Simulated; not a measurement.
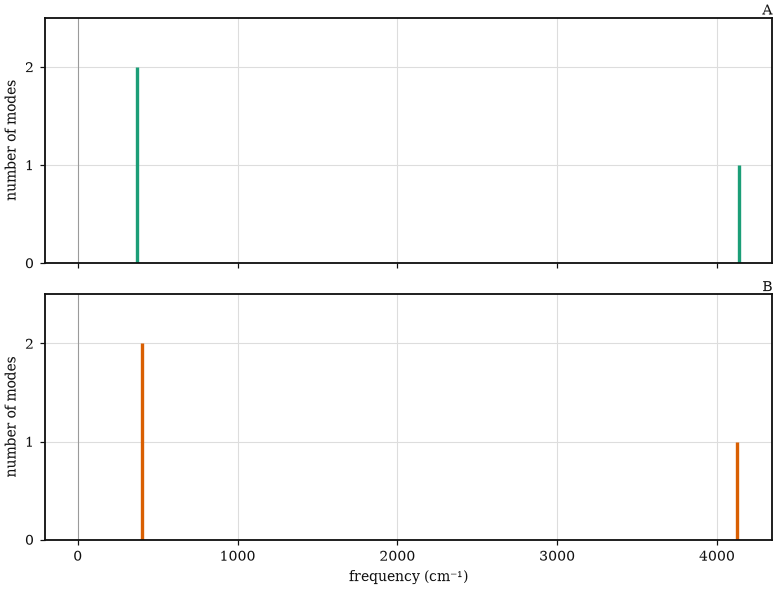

The figure compares two calculations of the zone-centre optical phonon frequencies (the three acoustic modes are left out). The first is for H, space group I4/mmm (No. 139).

Cell as given: a = 2.224 Å, b = 2.224 Å, c = 2.224 Å, α = 120.15°, β = 120.15°, γ = 89.74°; 2 atoms.

How it was computed, with an electronic-structure code: harmonic phonon frequencies at the zone centre with atoms at rest in the given cell, without the long-range term of polar modes, the three translations left out, imaginary frequencies are negative; plane waves with PAW datasets, Γ-centred k mesh. Level: PBEsol, no spin polarisation.

- wave cutoff: 420 eV
- k mesh: 10×10×10
- occupations: fixed
- pressure: 21 GPa
- phonon method: linear response

In the second, the cell is compressed by 11.5 % in volume, to 3.43 Å³/atom, with shape and atoms relaxed (pressure 31 GPa against 21).

Which of A and B is the second calculation, and what did the change do?

B. The highest mode hardly changes (4139.5 and 4125.6 cm⁻¹) and the lowest optical mode rises from 367.9 to 404.0 cm⁻¹ (+10 %). The shift of the highest mode amounts to a Grüneisen parameter of −0.03.

For 3.88 Å³/atom, limits of the calculation: coarse k mesh.

For 3.43 Å³/atom, limits of the calculation: coarse k mesh; response not fully shown to be converged on the k mesh.

Time and hardware: of two timed runs behind this (PBEsol phonon), the shorter took 17 s of wall time and the longer 34 s, on one thread (processor not recorded). The program was a development build.
